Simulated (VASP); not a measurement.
```xyz
5
Lattice="3.9920 0.0000 0.0000 0.0000 3.9920 0.0000 0.0000 0.0000 3.9920" Properties=species:S:1:pos:R:3 pbc="T T T"
K     0.0000    0.0000    0.0000
Mg    1.9960    1.9960    1.9960
H     0.0000    1.9960    1.9960
H     1.9960    0.0000    1.9960
H     1.9960    1.9960    0.0000
```

Space group Pm-3m; started from the measured structure prototype, which need not be the ambient phase.

Method: DFT, r2SCAN, plane waves, PAW (VASP 6.6.1).

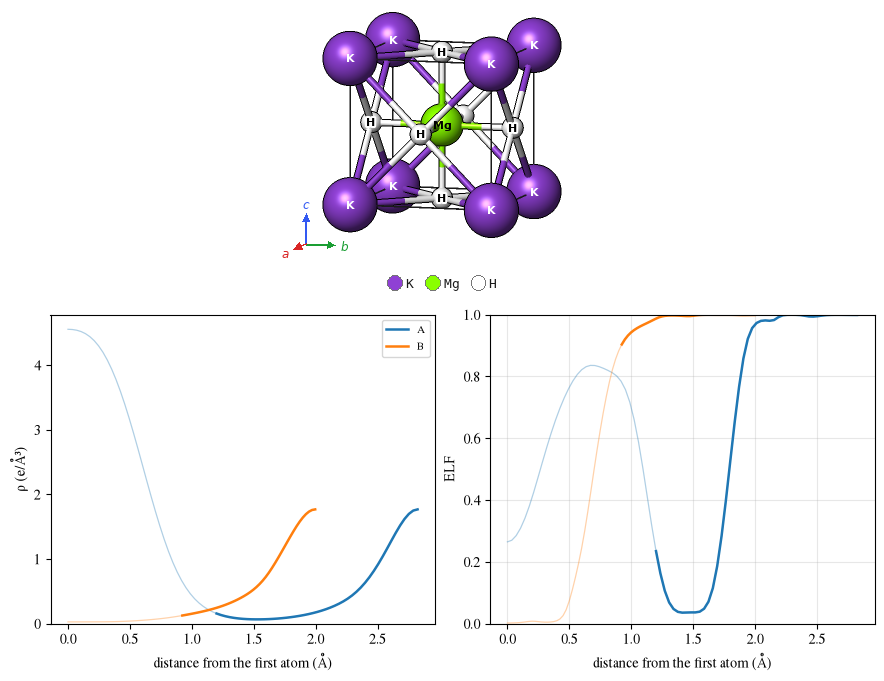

KMgH₃. Valence electron density and electron localisation function along straight lines between neighbouring atoms. Thin, pale parts lie inside the atomic spheres. The structure is drawn too.

The density is the valence pseudo-density of a PAW calculation; it isn't the true density close to the nuclei.

**Which curve belongs to which contact (K–H and Mg–H)? The first atom named is at distance zero.**

Curve A: K–H (2.82 Å): the density is about 0.07 e/Å³ at the midpoint; the ELF climbs to about 1 towards the hydrogen (an ionic contact to a hydride ion). Curve B: Mg–H (2.00 Å): ρ at the midpoint is about 0.15 e/Å³; the ELF climbs to about 1 towards the hydrogen (an ionic contact to a hydride ion).

Time and hardware: the r2SCAN single point behind this (5 atoms in its input) needed 76 s of wall time on one MPI rank of Intel Xeon Platinum 8488C. Command: `mpirun -np 1 vasp_std`. The host was shared with other jobs.
